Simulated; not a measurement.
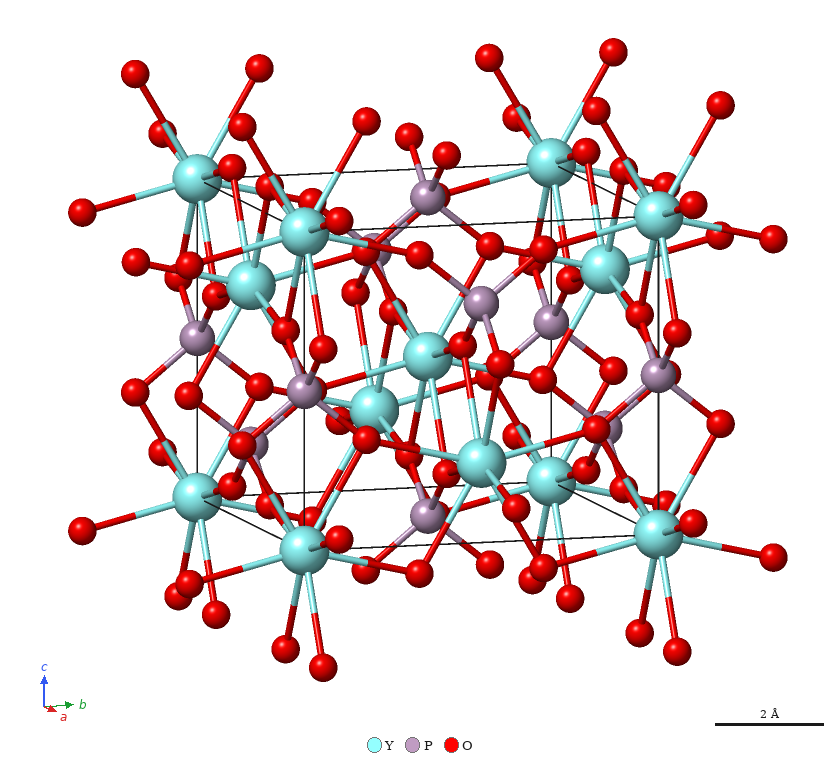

We look at a ball-and-stick model of the crystal slightly off an axis. The edges of the conventional unit cell are marked. Some neighbours outside the box are added.

The composition is YPO₄.

To which atoms is each P bonded?

Answer. Each P has four O in a distorted tetrahedral arrangement at about 1.5 Å.

To which atoms is each O bonded?

Answer. Each O has two Y and one P (about 2.3 to 2.4 Å to Y, 1.5 Å to P).

In how many dimensions do the bonds extend?

Answer. The bonds build a three-dimensional framework.

The cell started as a structure listed in the Materials Project. Earlier steps of the study may have refined or changed the cell and positions. It went into a calculation with the program.

Cost: the run behind this (12 atoms in its input) took 6.4 s (wall time) on 8 threads of Arm Neoverse V2, with a peak memory of 0.73 GiB. The host was shared with other jobs. The program was a development build.
